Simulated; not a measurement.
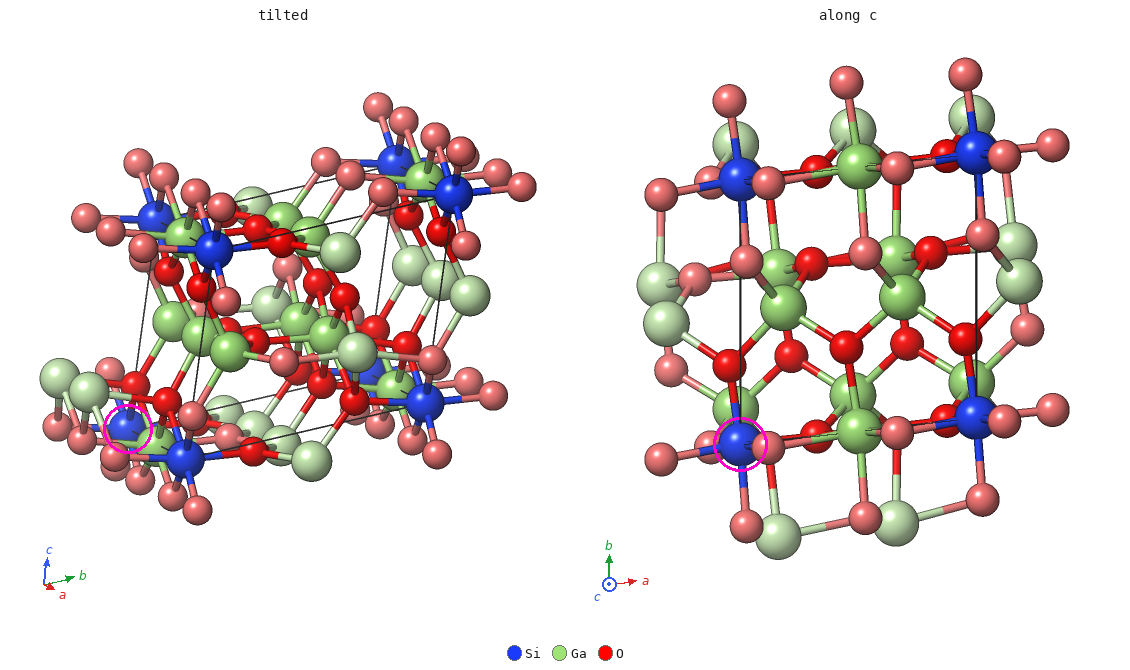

The figure gives a ball-and-stick picture of the atoms, viewed slightly off an axis and along the c axis. The parallelepiped is the simulation cell. The bonded neighbours beyond the faces are included, in fainter colours.

The lattice constants are a = 6.17 Å, b = 6.42 Å, c = 6.64 Å, α = 71.62°, β = 62.32°, γ = 76.09°.

The composition is Ga$_{7}$SiO$_{12}$.

> How far does the bonding extend?

The bonds build a three-dimensional framework.

> Give the element and the coordination of the marked atom.

It is the only silicon atom in the cell, bonded to six O in a distorted octahedral arrangement at about 1.8 to 1.9 Å.

Provenance: a structure listed in the Materials Project, repeated into a supercell with a point defect put in. The atoms were relaxed in a fixed cell with DFT PBE, scalar-relativistic, plane waves, PAW.

Time and hardware: the PBE relaxation behind this (20 atoms in its input) took 1.9 min of wall time on 4 threads of AMD EPYC (Zen 3), with a peak memory of 0.83 GiB. The host was shared, so the time is rough. The program was a development build.
